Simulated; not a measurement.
System: TiO.

The calculation's input:

```
crystal:
  lattice:
    - [4.4603565911, -2.003589992, 0.0034127418]
    - [4.4603565911, 2.003589992, 0.0034127418]
    - [-1.6802552093, 0.0, 5.3115128994]
  atoms:
    - { symbol: Ti, position: [0.0, 0.0, 0.5] }
    - { symbol: Ti, position: [0.33620983, 0.33620983, 0.1710382896] }
    - { symbol: Ti, position: [0.66379017, 0.66379017, 0.8289617104] }
    - { symbol: Ti, position: [0.3449273714, 0.3449273714, 0.6726292677] }
    - { symbol: Ti, position: [0.6550726286, 0.6550726286, 0.3273707323] }
    - { symbol: O, position: [0.1654196537, 0.1654196537, 0.3334755468] }
    - { symbol: O, position: [0.8345803463, 0.8345803463, 0.6665244532] }
    - { symbol: O, position: [0.1671219825, 0.1671219825, 0.8352006152] }
    - { symbol: O, position: [0.8328780175, 0.8328780175, 0.1647993848] }
    - { symbol: O, position: [0.5, 0.5, 0.0] }
basis:
  ecutwfc: 420
kpoints:
  mp_grid: { grid: [10, 10, 8] }
hamiltonian:
  xc: pbesol
scf:
  occupations: { method: gaussian, width: 0.1 }
output:
  forces: true
  stress: true
  eigenvalues: true
  write_density: true
  write_potential: true
  elf: true
  volumetric_format: npy
relax:
  adjacent_minimum: "off"
  f_tol: 0.01
  max_steps: 30
  cell: { stress_tol: 0.1, fix: [volume] }
```

Launched as:

```sh
dft run input.yaml --threads 2 --pin off --max-ram 5120MiB --backend cpu --events-out ev --progress --plain --runs-dir out
```

Below, planes, directions and counts refer to the conventional cell (a = 8.92 Å, b = 4.01 Å, c = 5.57 Å, α = 90.00°, β = 107.63°, γ = 90.00°).

The fields are those of the run's last geometry, not of the input's.

Space group C2/m; changed on purpose from its base cell (volume × 0.91, shape and atoms relaxed); computed pressure about 24 GPa in this cell; computed without spin polarisation.

All numbers below come from DFT PBEsol, scalar-relativistic, plane waves, PAW.

Question: What can the converged valence pseudo-density and electron localisation function tell about the bonding?

Answer: Ti–O (1.94 Å): ρ is about 0.69 e/Å³ halfway; the ELF peaks at about 0.80 in the valence shell of O, 0.6 Å from its nucleus, and is about 0.15 at the midpoint: no localised pair shows between them.
Ti–Ti (2.72 Å): ρ at the midpoint is about 0.26 e/Å³; the ELF is about 0.20 at the midpoint (no shared electron pair shows on this line).
Ti–O (1.97 Å): ρ is about 0.64 e/Å³ halfway; the ELF peaks at about 0.85 in the valence shell of O, 0.6 Å from its nucleus, and is about 0.15 at the midpoint: no shared electron pair shows on this line.
Ti–O (2.06 Å): ρ is about 0.54 e/Å³ halfway; the ELF peaks at about 0.80 in the valence shell of O, 0.6 Å from its nucleus, and is about 0.15 at the midpoint: no shared electron pair shows on this line.

Question: Does the calculation make it a metal, or give it a gap?

Answer: It has no gap at the Fermi level in this calculation; for some compounds with open d or f shells that is a failure of the functional, or of the magnetic order tried, and not a property.

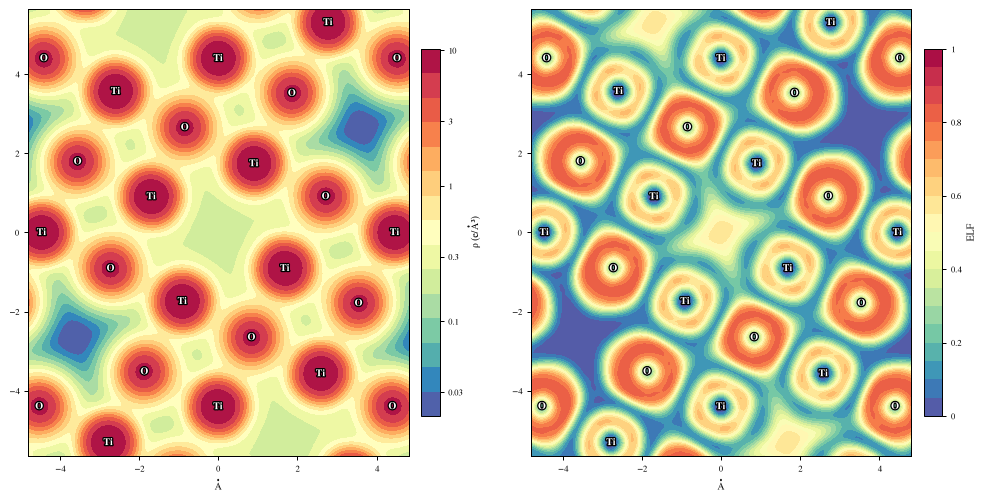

Computed valence pseudo-density and electron localisation function on the (010) plane of the conventional cell, in this order. 

In a PAW calculation such maps are meaningful between the atoms, not at the nuclei.

Time and hardware: the PBEsol fixed-volume relaxation behind this (10 atoms in its input) took 3.4 min on 2 threads of Arm Neoverse V2, with a peak memory of 1.1 GiB. The host was shared, and the program was a development build.
